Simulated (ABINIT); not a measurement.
## AlCo: phonon calculation (part 3 of 3)

The same run, continued: AlCo (2 atoms in the cell); Kohn-Sham DFT of a periodic cell, PBE, JTH PAW PBE v2.0, spin-polarised (ABINIT 10.8.3); cutoff 598.65 eV, 12×12×12 k-mesh, fermi-dirac of 0.136 eV, collinear spins. The structure derives from a Materials Project entry.

Geometry of the input (Å; fractional positions):
```
2.8194  0.0000  0.0000
0.0000  2.8194  0.0000
0.0000  0.0000  2.8194
Co 0.5000  0.5000  0.5000
Al 0.0000  0.0000  0.0000
```

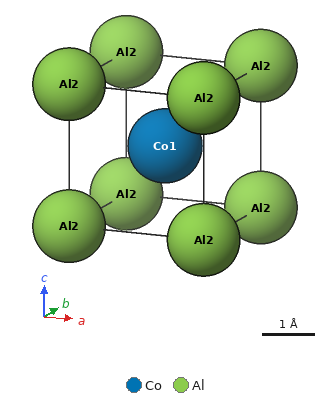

The structure as given in the input (spheres-only view of the cell of the calculation, seen slightly off an axis; atoms are numbered from 1 in the order of the input).

What the program printed, continued:
```
     iter   Etot(hartree)      deltaE(h)  residm     nres2   difmagsph maxmagsph
 ETOT  1  -147.37545180089    -1.474E+02 2.943E+01 1.692E+02 7.286E-01 7.286E-01
 ETOT  2  -149.76648270512    -2.391E+00 1.589E-01 5.923E+02 6.973E-01 3.121E-02
 ETOT  3  -148.58406696245     1.182E+00 5.574E-01 2.407E+01 3.524E-01 3.836E-01
 ETOT  4  -148.55936328235     2.470E-02 8.840E-02 1.567E+01 4.152E-02 3.421E-01
 ETOT  5  -148.55587629846     3.487E-03 1.876E-02 9.095E-01 1.192E-01 2.228E-01
 ETOT  6  -148.55921642538    -3.340E-03 5.054E-03 3.885E+00 2.001E-02 2.028E-01
 ETOT  7  -148.55651841831     2.698E-03 6.657E-03 2.233E-01 9.163E-02 1.112E-01
 ETOT  8  -148.55681845975    -3.000E-04 9.734E-05 7.879E-02 4.900E-02 6.220E-02
 ETOT  9  -148.55678431035     3.415E-05 3.143E-04 3.251E-02 4.808E-02 1.412E-02
 ETOT 10  -148.55677869852     5.612E-06 8.908E-06 1.450E-02 4.394E-03 1.851E-02
 ETOT 11  -148.55676586808     1.283E-05 3.137E-05 5.335E-05 1.723E-02 1.285E-03
 ETOT 12  -148.55676701033    -1.142E-06 1.875E-07 4.140E-05 5.860E-04 6.994E-04
 ETOT 13  -148.55676708422    -7.389E-08 1.201E-07 3.511E-06 1.373E-03 6.738E-04
 ETOT 14  -148.55676708826    -4.039E-09 9.893E-09 4.577E-07 7.405E-04 6.676E-05
 ETOT 15  -148.55676708959    -1.332E-09 3.093E-09 5.249E-07 9.620E-06 6.726E-05
 ETOT 16  -148.55676708917     4.164E-10 8.591E-10 1.317E-08 6.989E-05 3.680E-06
 ETOT 17  -148.55676708924    -6.099E-11 2.661E-11 3.474E-09 1.882E-05 2.146E-05
 ETOT 18  -148.55676708926    -2.069E-11 1.572E-11 8.713E-10 1.428E-05 7.182E-06
 ETOT 19  -148.55676708926    -9.095E-13 2.814E-12 8.163E-11 7.358E-06 1.756E-07
 ETOT 20  -148.55676708926     2.558E-13 3.788E-14 2.080E-11 9.523E-07 1.128E-06
 ETOT 21  -148.55676708926    -4.547E-13 3.336E-14 2.177E-12 8.394E-07 2.885E-07
 ETOT 22  -148.55676708926     1.421E-13 9.915E-15 4.671E-14 2.121E-07 7.636E-08

 At SCF step   22  max residual=  9.92E-15 < tolwfr=  1.00E-14 AND nres2   =  4.67E-14 < tolvrs=  1.00E-11 =>converged.

 Cartesian components of stress tensor (hartree/bohr^3)
  sigma(1 1)= -2.19799189E-04  sigma(3 2)=  0.00000000E+00
  sigma(2 2)= -2.19799189E-04  sigma(3 1)=  0.00000000E+00
  sigma(3 3)= -2.19799189E-04  sigma(2 1)=  0.00000000E+00

--- !ResultsGS
iteration_state: {dtset: 1, }
comment   : Summary of ground state results
lattice_vectors:
- [  5.3278999,   0.0000000,   0.0000000, ]
- [  0.0000000,   5.3278999,   0.0000000, ]
- [  0.0000000,   0.0000000,   5.3278999, ]
lattice_lengths: [   5.32790,    5.32790,    5.32790, ]
lattice_angles: [ 90.000,  90.000,  90.000, ] # degrees, (23, 13, 12)
lattice_volume:   1.5124052E+02
convergence: {deltae:  1.421E-13, res2:  4.671E-14, residm:  9.915E-15, diffor: null, }
etotal    :  -1.48556767E+02
entropy   :   0.00000000E+00
fermie    :   4.94328079E-01
cartesian_stress_tensor: # hartree/bohr^3
- [ -2.19799189E-04,   0.00000000E+00,   0.00000000E+00, ]
- [  0.00000000E+00,  -2.19799189E-04,   0.00000000E+00, ]
- [  0.00000000E+00,   0.00000000E+00,  -2.19799189E-04, ]
pressure_GPa:   6.4667E+00
xred      :
- [  5.0000E-01,   5.0000E-01,   5.0000E-01, Co]
- [  0.0000E+00,   0.0000E+00,   0.0000E+00, Al]
cartesian_forces: # hartree/bohr
- [ -0.00000000E+00,  -0.00000000E+00,  -0.00000000E+00, ]
- [ -0.00000000E+00,  -0.00000000E+00,  -0.00000000E+00, ]
force_length_stats: {min:   0.00000000E+00, max:   0.00000000E+00, mean:   0.00000000E+00, }
...

 Integrated electronic and magnetization densities in atomic spheres:
 ------------------------------------------------------------------------------------------------------------
 Radius=ratsph(iatom), smearing ratsm=  0.0000. Diff(up-dn)=approximate z local magnetic moment.
    Atom    Radius    up_density   dn_density  Total(up+dn)  Diff(up-dn)
    1 Co   2.10903     7.842218     7.842218     15.684436     0.000000
    2 Al   1.90363     0.426621     0.426621      0.853243    -0.000000
 ------------------------------------------------------------------------------------------------------------
  Sum:                 8.268840     8.268840     16.537679     0.000000
 Total magnetization (from the atomic spheres):                0.000000
 Total magnetization (exact up - dn):                          0.000000

================================================================================

 ----iterations are completed or convergence reached----

 Mean square residual over all n,k,spin=   32.869E-16; max=  99.150E-16
 reduced coordinates (array xred) for    2 atoms
       0.500000000000      0.500000000000      0.500000000000
       0.000000000000      0.000000000000      0.000000000000
 rms dE/dt=  0.0000E+00; max dE/dt=  0.0000E+00; dE/dt below (all hartree)
    1       0.000000000000      0.000000000000      0.000000000000
    2       0.000000000000      0.000000000000      0.000000000000

 cartesian coordinates (angstrom) at end:
    1      1.40970160404609     1.40970160404609     1.40970160404609
    2      0.00000000000000     0.00000000000000     0.00000000000000

 cartesian forces (hartree/bohr) at end:
    1     -0.00000000000000    -0.00000000000000    -0.00000000000000
    2     -0.00000000000000    -0.00000000000000    -0.00000000000000
 frms,max,avg= 0.0000000E+00 0.0000000E+00   0.000E+00  0.000E+00  0.000E+00 h/b

 cartesian forces (eV/Angstrom) at end:
    1     -0.00000000000000    -0.00000000000000    -0.00000000000000
    2     -0.00000000000000    -0.00000000000000    -0.00000000000000
 frms,max,avg= 0.0000000E+00 0.0000000E+00   0.000E+00  0.000E+00  0.000E+00 e/A
 length scales=  5.327899901800  5.327899901800  5.327899901800 bohr
              =  2.819403208092  2.819403208092  2.819403208092 angstroms
 Fermi (or HOMO) energy (hartree) =   0.49433   Average Vxc (hartree)=  -0.43744
 Magnetization (Bohr magneton)=  4.04667979E-08
 Total spin up =  1.00000000E+01   Total spin down =  9.99999998E+00
 Eigenvalues (hartree) for nkpt=  84  k points, SPIN UP:
 kpt#   1, nband= 19, wtk=  0.00058, kpt=  0.0000  0.0000  0.0000 (reduced coord)
  -2.98732   -1.63820   -1.63820   -1.63820    0.08014    0.38212    0.38212    0.46459
   0.46459    0.46459    0.72094    0.72094    0.72094    0.82263    0.82263    1.07498
   1.30344    1.30344    1.30344
      occupation numbers for kpt#   1
   1.00000    1.00000    1.00000    1.00000    1.00000    1.00000    1.00000    0.99740
   0.99740    0.99740    0.00000    0.00000    0.00000    0.00000    0.00000    0.00000
   0.00000    0.00000    0.00000
 prteigrs : prtvol=0 or 1, do not print more k-points.

 Eigenvalues (hartree) for nkpt=  84  k points, SPIN DOWN:
 kpt#   1, nband= 19, wtk=  0.00058, kpt=  0.0000  0.0000  0.0000 (reduced coord)
  -2.98732   -1.63820   -1.63820   -1.63820    0.08014    0.38212    0.38212    0.46459
   0.46459    0.46459    0.72094    0.72094    0.72094    0.82263    0.82263    1.07498
   1.30344    1.30344    1.30344
      occupation numbers for kpt#   1
   1.00000    1.00000    1.00000    1.00000    1.00000    1.00000    1.00000    0.99740
   0.99740    0.99740    0.00000    0.00000    0.00000    0.00000    0.00000    0.00000
   0.00000    0.00000    0.00000
 prteigrs : prtvol=0 or 1, do not print more k-points.

--- !EnergyTerms
iteration_state     : {dtset: 1, }
comment             : Components of total free energy in Hartree
kinetic             :  1.29660443965202E+01
hartree             :  4.82161674283214E+01
xc                  : -4.32746368343997E+00
Ewald energy        : -8.70241685203964E+01
psp_core            :  1.51657755852787E+00
local_psp           : -1.46111469525611E+02
PAW spherical_terms :  2.62094696295325E+01
internal            : -1.48554842716546E+02
'-kT*entropy'       : -1.92432890073223E-03
total_energy        : -1.48556767045446E+02
total_energy_eV     : -4.04243556752786E+03
...

--- !EnergyTermsDC
iteration_state     : {dtset: 1, }
comment             : '"Double-counting" decomposition of free energy'
band_energy         : -1.12126986409327E+01
Ewald energy        : -8.70241685203964E+01
psp_core            :  1.51657755852787E+00
xc_dc               : -4.71972184802786E+01
PAW spherical_terms : -4.63733467727700E+00
internal            : -1.48554842760357E+02
'-kT*entropy'       : -1.92432890073223E-03
total_energy_dc     : -1.48556767089258E+02
total_energy_dc_eV  : -4.04243556872003E+03
...

--- !EnergyTermsWithPAWCore
iteration_state     : {dtset: 1, }
comment             : 'Components of total free energy, including PAW core contributions'
Total energy        : -1.63631522173451E+03
Total energy DC     : -1.63631522177832E+03
Total energy (eV)   : -4.45264055187957E+04
Total energy DC (eV): -4.45264055199879E+04
...

 Cartesian components of stress tensor (hartree/bohr^3)
  sigma(1 1)= -2.19799189E-04  sigma(3 2)=  0.00000000E+00
  sigma(2 2)= -2.19799189E-04  sigma(3 1)=  0.00000000E+00
  sigma(3 3)= -2.19799189E-04  sigma(2 1)=  0.00000000E+00

-Cartesian components of stress tensor (GPa)         [Pressure=  6.4667E+00 GPa]
- sigma(1 1)= -6.46671542E+00  sigma(3 2)=  0.00000000E+00
- sigma(2 2)= -6.46671542E+00  sigma(3 1)=  0.00000000E+00
- sigma(3 3)= -6.46671542E+00  sigma(2 1)=  0.00000000E+00

================================================================================
== DATASET  2 ==================================================================

--- !DatasetInfo
iteration_state: {dtset: 2, }
dimensions: {natom: 2, nkpt: 868, mband: 19, nsppol: 2, nspinor: 1, nspden: 2, mpw: 768, }
cutoff_energies: {ecut:  22.0, pawecutdg:  44.0, }
electrons: {nelect:   2.00000000E+01, charge:   0.00000000E+00, occopt:   3.00000000E+00, tsmear:   4.99790782E-03, }
meta: {optdriver: 1, rfphon: 1, }
...

 mkfilename : getwfk/=0, take file _WFK from output of DATASET   1.

 Exchange-correlation functional for the present dataset will be:
  GGA: Perdew-Burke-Ernzerhof functional - ixc=11
  J.P.Perdew, K.Burke, M.Ernzerhof, PRL 77, 3865 (1996)

 Real(R)+Recip(G) space primitive vectors, cartesian coordinates (Bohr,Bohr^-1):
 R(1)=  5.3278999  0.0000000  0.0000000  G(1)=  0.1876912  0.0000000  0.0000000
 R(2)=  0.0000000  5.3278999  0.0000000  G(2)=  0.0000000  0.1876912  0.0000000
 R(3)=  0.0000000  0.0000000  5.3278999  G(3)=  0.0000000  0.0000000  0.1876912
 Unit cell volume ucvol=  1.5124052E+02 bohr^3
 Angles (23,13,12)=  9.00000000E+01  9.00000000E+01  9.00000000E+01 degrees
 setup1 : take into account q-point for computing boxcut.

 Coarse grid specifications (used for wave-functions):

 getcut: wavevector=  0.0000  0.0000  0.0000  ngfft=  24  24  24
         ecut(hartree)=     22.000   => boxcut(ratio)=   2.13343

 Fine grid specifications (used for densities):

 getcut: wavevector=  0.0000  0.0000  0.0000  ngfft=  32  32  32
         ecut(hartree)=     44.000   => boxcut(ratio)=   2.01142
--------------------------------------------------------------------------------

 ==>  initialize data related to q vector <==

 The list of irreducible perturbations for this q vector is:
    1)    idir= 1    ipert=   1
    2)    idir= 1    ipert=   2

================================================================================

 The perturbation idir=   2  ipert=   1 is
 symmetric of a previously calculated perturbation.
 So, its SCF calculation is not needed.

 The perturbation idir=   3  ipert=   1 is
 symmetric of a previously calculated perturbation.
 So, its SCF calculation is not needed.

 The perturbation idir=   2  ipert=   2 is
 symmetric of a previously calculated perturbation.
 So, its SCF calculation is not needed.

 The perturbation idir=   3  ipert=   2 is
 symmetric of a previously calculated perturbation.
 So, its SCF calculation is not needed.

--------------------------------------------------------------------------------
 Perturbation wavevector (in red.coord.)   0.000000  0.000000  0.000000
 Perturbation : displacement of atom   1   along direction   1
 Found     8 symmetries that leave the perturbation invariant.
 symkpt : the number of k-points, thanks to the symmetries,
 is reduced to   196 .

--------------------------------------------------------------------------------

--------------------------------------------------------------------------------

 dfpt_looppert : total number of electrons, from k and k+q
  fully or partially occupied states are    2.000000E+01 and    2.000000E+01.
 Initialisation of the first-order wave-functions :
  ireadwf=   0

--- !BeginCycle
iteration_state: {dtset: 2, }
solver: {iscf: 7, nstep: 80, nline: 4, wfoptalg: 10, }
tolerances: {tolvrs: 1.00E-08, }
...

     iter   2DEtotal(Ha)        deltaE(Ha) residm    vres2    difmagsph maxmagsph
-ETOT  1   1560.8008098324      2.793E+03 3.834E+01 9.458E+06 3.066E-05 3.066E-05
 ETOT  2   98.858259411037     -1.462E+03 1.969E+01 5.634E+05 5.072E-06 3.569E-05
 ETOT  3   2.5747652801701     -9.628E+01 5.222E+00 2.869E+03 3.179E-05 3.909E-06
 ETOT  4   2.1714402144235     -4.033E-01 1.497E-01 3.018E+02 4.212E-06 6.387E-07
 ETOT  5   2.1407479282743     -3.069E-02 5.882E-02 4.283E+00 1.208E-06 1.511E-06
 ETOT  6   2.1392139991713     -1.534E-03 1.599E-02 3.761E+00 8.088E-07 7.019E-07
 ETOT  7   2.1379214917515     -1.293E-03 4.458E-03 3.674E-01 2.008E-07 9.027E-07
 ETOT  8   2.1376794379348     -2.421E-04 1.209E-03 6.598E-03 4.800E-07 1.383E-06
 ETOT  9   2.1376765822642     -2.856E-06 4.053E-04 2.164E-03 4.815E-07 1.864E-06
 ETOT 10   2.1376754590010     -1.123E-06 1.031E-04 1.142E-04 2.331E-07 2.097E-06
 ETOT 11   2.1376754085313     -5.047E-08 3.176E-05 1.442E-06 2.182E-07 2.315E-06
 ETOT 12   2.1376754084677     -6.412E-11 8.590E-06 1.288E-07 2.006E-07 2.516E-06
 ETOT 13   2.1376754084313     -3.570E-11 2.811E-06 1.023E-08 1.496E-07 2.666E-06
 ETOT 14   2.1376754084495      1.751E-11 7.578E-07 4.387E-09 1.027E-07 2.768E-06

 At SCF step   14       vres2   =  4.39E-09 < tolvrs=  1.00E-08 =>converged.
 Integrated electronic and magnetization densities in atomic spheres:
 ------------------------------------------------------------------------------------------------------------
 Radius=ratsph(iatom), smearing ratsm=  0.0000. Diff(up-dn)=approximate z local magnetic moment.
    Atom    Radius    up_density   dn_density  Total(up+dn)  Diff(up-dn)
    1 Co   2.10903    -0.000002     0.000001     -0.000001    -0.000003
    2 Al   1.90363     0.000001     0.000001      0.000001     0.000000
 ------------------------------------------------------------------------------------------------------------
  Sum:                -0.000001     0.000001     -0.000000    -0.000003
 Total magnetization (from the atomic spheres):               -0.000003
 Total magnetization (exact up - dn):                         -0.000001

================================================================================

 ----iterations are completed or convergence reached----

 Mean square residual over all n,k,spin=   21.386E-11; max=  75.782E-08

 2DEtotal=    0.2137675408E+01 Ha. Also 2DEtotal=    0.581691112079E+02 eV
    (2DErelax=    1.2345726824E+03 Ha. 2DEnonrelax=   -1.2324350069E+03 Ha)
    (  non-var. 2DEtotal :    2.1380077157E+00 Ha)

--------------------------------------------------------------------------------
 Perturbation wavevector (in red.coord.)   0.000000  0.000000  0.000000
 Perturbation : displacement of atom   2   along direction   1
 Found     8 symmetries that leave the perturbation invariant.
 symkpt : the number of k-points, thanks to the symmetries,
 is reduced to   196 .

--------------------------------------------------------------------------------

--------------------------------------------------------------------------------

 dfpt_looppert : total number of electrons, from k and k+q
  fully or partially occupied states are    2.000000E+01 and    2.000000E+01.
 Initialisation of the first-order wave-functions :
  ireadwf=   0

--- !BeginCycle
iteration_state: {dtset: 2, }
solver: {iscf: 7, nstep: 80, nline: 4, wfoptalg: 10, }
tolerances: {tolvrs: 1.00E-08, }
...

     iter   2DEtotal(Ha)        deltaE(Ha) residm    vres2    difmagsph maxmagsph
-ETOT  1   3.6482220868062     -7.102E+00 2.413E+00 7.843E+03 5.781E-07 5.781E-07
 ETOT  2   2.4944491826986     -1.154E+00 1.323E-01 4.762E+02 4.442E-06 3.864E-06
 ETOT  3   2.4221276153079     -7.232E-02 7.045E-03 1.165E+00 1.298E-06 2.565E-06
 ETOT  4   2.4219578943516     -1.697E-04 4.584E-04 5.404E-03 1.837E-06 7.285E-07
 ETOT  5   2.4219531019043     -4.792E-06 1.905E-04 6.848E-04 3.527E-07 6.461E-07
 ETOT  6   2.4219535947664      4.929E-07 1.617E-05 2.093E-03 1.316E-07 6.500E-07
 ETOT  7   2.4219527779599     -8.168E-07 1.230E-05 1.341E-04 7.826E-08 6.551E-07
 ETOT  8   2.4219527260520     -5.191E-08 1.144E-06 2.756E-06 1.571E-07 6.569E-07
 ETOT  9   2.4219527251518     -9.002E-10 8.280E-07 1.138E-06 1.338E-07 6.560E-07
 ETOT 10   2.4219527246757     -4.761E-10 7.067E-08 1.539E-09 7.649E-08 6.541E-07

 At SCF step   10       vres2   =  1.54E-09 < tolvrs=  1.00E-08 =>converged.
 Integrated electronic and magnetization densities in atomic spheres:
 ------------------------------------------------------------------------------------------------------------
 Radius=ratsph(iatom), smearing ratsm=  0.0000. Diff(up-dn)=approximate z local magnetic moment.
    Atom    Radius    up_density   dn_density  Total(up+dn)  Diff(up-dn)
    1 Co   2.10903    -0.000000    -0.000001     -0.000001     0.000000
    2 Al   1.90363     0.000000    -0.000000     -0.000000     0.000001
 ------------------------------------------------------------------------------------------------------------
  Sum:                -0.000000    -0.000001     -0.000001     0.000001
 Total magnetization (from the atomic spheres):                0.000001
 Total magnetization (exact up - dn):                          0.000000

================================================================================

 ----iterations are completed or convergence reached----

 Mean square residual over all n,k,spin=   20.111E-12; max=  70.673E-09

 2DEtotal=    0.2421952725E+01 Ha. Also 2DEtotal=    0.659046910607E+02 eV
    (2DErelax=   -8.3284057626E+00 Ha. 2DEnonrelax=    1.0750358487E+01 Ha)
    (  non-var. 2DEtotal :    2.4219543543E+00 Ha)

================================================================================

 ---- first-order wavefunction calculations are completed ----

 ==> Compute Derivative Database <==

  Dynamical matrix, in cartesian coordinates,
   if specified in the inputs, asr has been imposed
     j1       j2             matrix element
  dir pert dir pert     real part    imaginary part

   1    1   1    1         0.0852409131         0.0000000000
   1    1   1    2        -0.0852409131         0.0000000000

   2    1   2    1         0.0852409131         0.0000000000
   2    1   2    2        -0.0852409131         0.0000000000

   3    1   3    1         0.0852409131         0.0000000000
   3    1   3    2        -0.0852409131         0.0000000000

   1    2   1    1        -0.0852409284         0.0000000000
   1    2   1    2         0.0852409284         0.0000000000

   2    2   2    1        -0.0852409284         0.0000000000
   2    2   2    2         0.0852409284         0.0000000000

   3    2   3    1        -0.0852409284         0.0000000000
   3    2   3    2         0.0852409284         0.0000000000

  Phonon wavevector (reduced coordinates) :  0.00000  0.00000  0.00000
 Phonon energies in Hartree :
   0.000000E+00  0.000000E+00  0.000000E+00  1.589514E-03  1.589514E-03
   1.589514E-03
 Phonon frequencies in cm-1    :
   0.000000E+00  0.000000E+00  0.000000E+00  3.488581E+02  3.488581E+02
   3.488581E+02

== END DATASET(S) ==============================================================
================================================================================

 -outvars: echo values of variables after computation  --------
            acell      5.3278999018E+00  5.3278999018E+00  5.3278999018E+00 Bohr
           etotal1    -1.4855676709E+02
           etotal2     2.4219527247E+00
            fcart1    -0.0000000000E+00 -0.0000000000E+00 -0.0000000000E+00
                      -0.0000000000E+00 -0.0000000000E+00 -0.0000000000E+00
            fcart2     0.0000000000E+00  0.0000000000E+00  0.0000000000E+00
                       0.0000000000E+00  0.0000000000E+00  0.0000000000E+00
           strten1    -2.1979918942E-04 -2.1979918942E-04 -2.1979918942E-04
                       0.0000000000E+00  0.0000000000E+00  0.0000000000E+00
           strten2     0.0000000000E+00  0.0000000000E+00  0.0000000000E+00
                       0.0000000000E+00  0.0000000000E+00  0.0000000000E+00
           xangst      1.4097016040E+00  1.4097016040E+00  1.4097016040E+00
                       0.0000000000E+00  0.0000000000E+00  0.0000000000E+00
             xred      5.0000000000E-01  5.0000000000E-01  5.0000000000E-01
                       0.0000000000E+00  0.0000000000E+00  0.0000000000E+00
 Calculation completed.
```
